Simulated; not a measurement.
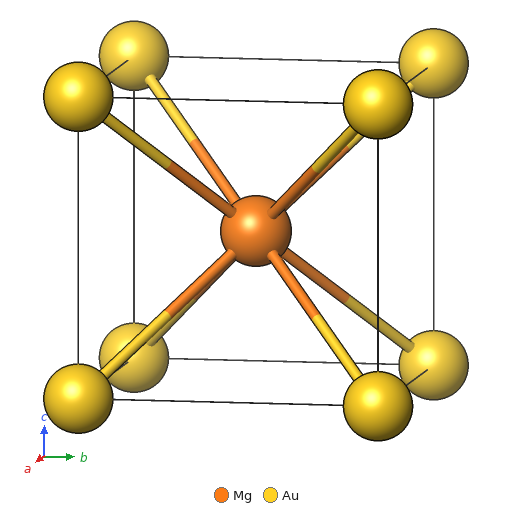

System: MgAu, space group Pm-3m (No. 221). The picture shows the conventional cell.

Input of the run:
```
crystal:
  lattice:
    - [3.2587917563, 0.0, 0.0]
    - [0.0, 3.2587917563, 0.0]
    - [0.0, 0.0, 3.2587917563]
  atoms:
    - { symbol: Mg, position: [0.5, 0.5, 0.5] }
    - { symbol: Au, position: [0.0, 0.0, 0.0] }
basis:
  ecutwfc: 420
kpoints:
  mp_grid: { grid: [16, 16, 16] }
hamiltonian:
  xc: pbesol
scf:
  occupations: { method: fermi_dirac, width: 0.15 }
output:
  eigenvalues: true
phonons:
  method: dfpt
  qmesh: [4, 4, 4]
  temperatures: { t_max: 1000, t_step: 100 }
  qpath:
    path:
      - [[0.0, 0.0, 0.0], [0.0, 0.5, 0.0], [0.5, 0.5, 0.0], [0.0, 0.0, 0.0], [0.5, 0.5, 0.5], [0.0, 0.5, 0.0]]
      - [[0.5, 0.5, 0.5], [0.5, 0.5, 0.0]]
    npoints: 8
  electrical_resistivity: { temperatures: [100, 200, 300, 500] }
  superconductivity: {}
```

Method: phonon-limited resistivity of a metal from the Boltzmann equation with electron-phonon coupling by linear response, and its product with the mean free path (xx yy zz), no spin-orbit coupling; plane waves with PAW datasets, Γ-centred k mesh. Level: PBEsol.

```tsv
setting	value
wave cutoff	420 eV
k mesh	16×16×16
occupations	Fermi–Dirac
smearing width	0.15 eV
pressure	0 GPa
phonon method	linear response
q mesh	4×4×4
fine mesh	20×20×20
```

The resistivity yy equals the resistivity xx; the resistivity zz equals the resistivity xx.

Predict the resistivity xx against temperature. The temperature takes the values 100, 200, 300, 500 K.

The resistivity xx rises from 1.73 microohm cm at temperature 100 K to 9.86 microohm cm at 500 K. The electron-phonon coupling λ is 0.37. The transport coupling lambda is 0.408.

```json
{"temperature (K)": "100", "resistivity xx (microohm cm)": "1.73"}
{"temperature (K)": "200", "resistivity xx (microohm cm)": "3.81"}
{"temperature (K)": "300", "resistivity xx (microohm cm)": "5.84"}
{"temperature (K)": "500", "resistivity xx (microohm cm)": "9.86"}
```

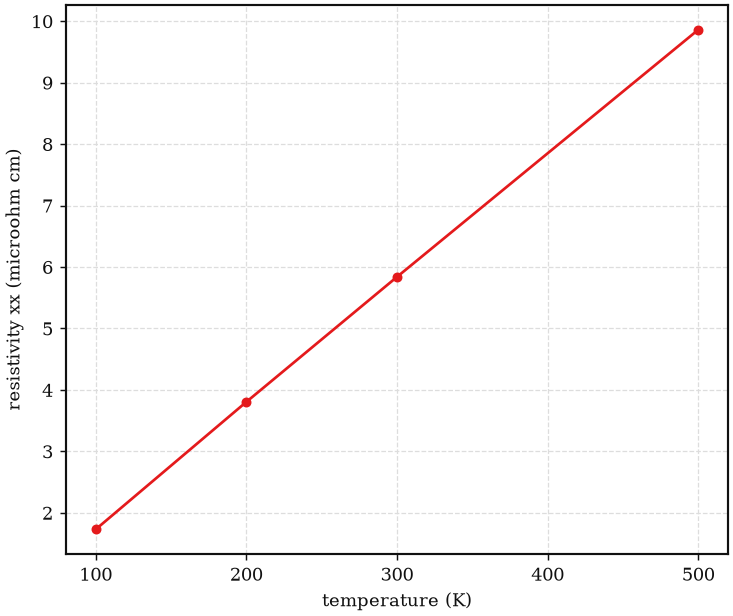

Note: fine mesh not converged; metal sensitive to the k mesh.

Time and hardware: the PBEsol phonon run behind this took 30 min of wall time on 2 threads (processor not recorded). The program was a development build.
